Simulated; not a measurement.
Consider AlRu.

```xyz
2
Lattice="2.9764 0.0000 0.0000 0.0000 2.9764 0.0000 0.0000 0.0000 2.9764" Properties=species:S:1:pos:R:3 pbc="T T T"
Al    0.0000    0.0000    0.0000
Ru    1.4882    1.4882    1.5507
```

Space group P4mm; changed on purpose from its base cell (all Ru atoms moved +0.062 Å, as atom 2 along Cartesian [0 0 1]); not relaxed (largest force 0.5 eV/Å); computed without spin polarisation.

Computed with an electronic-structure code, DFT PBEsol, scalar-relativistic, plane waves, PAW.

Predict the valence pseudo-density and electron localisation function between the atoms.

Al–Ru (2.54 Å): ρ is about 0.39 e/Å³ halfway; the ELF is about 0.40 at the midpoint.
Al–Ru (2.61 Å): ρ at the midpoint is about 0.34 e/Å³; the ELF is about 0.35 at the midpoint.

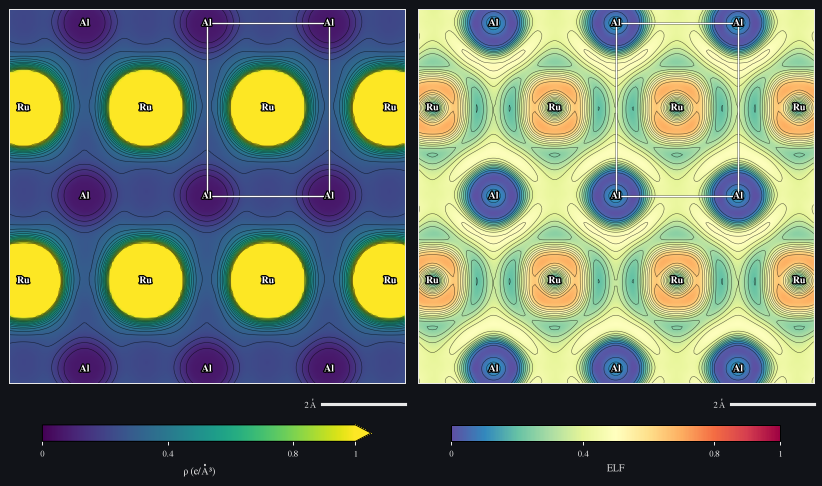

Computed valence pseudo-density and electron localisation function on the (101̄) plane of the conventional cell, in this order. 

The density is the valence pseudo-density of a PAW calculation; it isn't the true density close to the nuclei.

Timing: the PBEsol single point behind this (2 atoms in its input) needed 11 s on one thread of AMD EPYC 9R45 (Zen 5), with a peak memory of 0.62 GiB. The host was shared, so the time is rough. The program was a development build.
